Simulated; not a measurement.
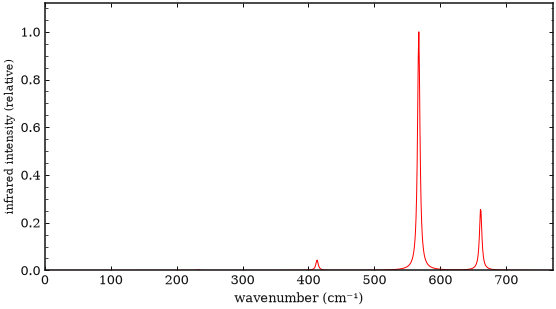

Plotted: infrared spectrum of the zone-centre phonons for AlGa₃N₄, space group P-43m (No. 215). Lines are broadened by Lorentzians of 4.4 cm⁻¹ full width; the spectrum is scaled to its strongest line. These are zero-field (TO) frequencies; inactive modes don't show.

Cell as given: a = 4.452 Å, b = 4.452 Å, c = 4.452 Å, α = 90.00°, β = 90.00°, γ = 90.00°; 8 atoms.

Computed with an electronic-structure code: infrared-active and silent optical phonons at the zone centre of an insulator with atoms at rest in the given cell, intensity summed over the level, zero macroscopic field, imaginary frequencies are negative; PAW. Level: PBEsol, no spin polarisation.

wave cutoff 420 eV; k mesh 6×6×6; occupations fixed; pressure 2 GPa.

This calculation gives: strongest infrared line 567.3 cm⁻¹ and highest clear line 661.2 cm⁻¹.

Now the cell is expanded by 3.0 % in volume, to 11.37 Å³/atom. Predict the effect.

The strongest infrared line falls from 567.3 to 543.7 cm⁻¹ (−4.2 %) and the highest clear line falls from 661.2 to 630.4 cm⁻¹ (−4.7 %). The shift of the strongest infrared line amounts to a Grüneisen parameter of 1.41.

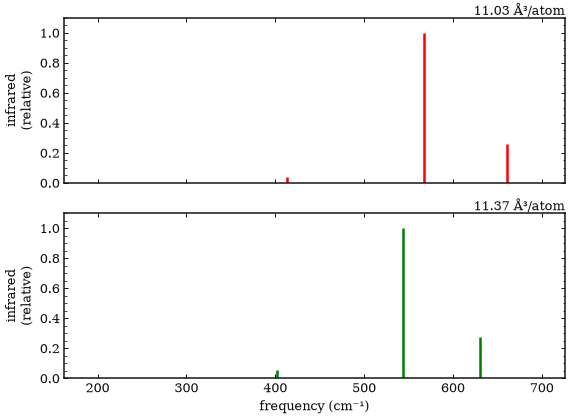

The two results together.

For both, limits of the calculation: response not fully shown to be converged on the k mesh.

Timing: of two timed runs behind this (PBEsol phonon), the shorter needed 98 s of wall time and the longer 1.8 min, on 2 threads of Intel Xeon 6975P-C (Granite Rapids). Launch command: `dft run input.yaml --threads 2 --pin off --max-ram 6144MiB --backend cpu --events-out ev --progress --plain --runs-dir out`. The hosts were shared with other jobs. The program was a development build.
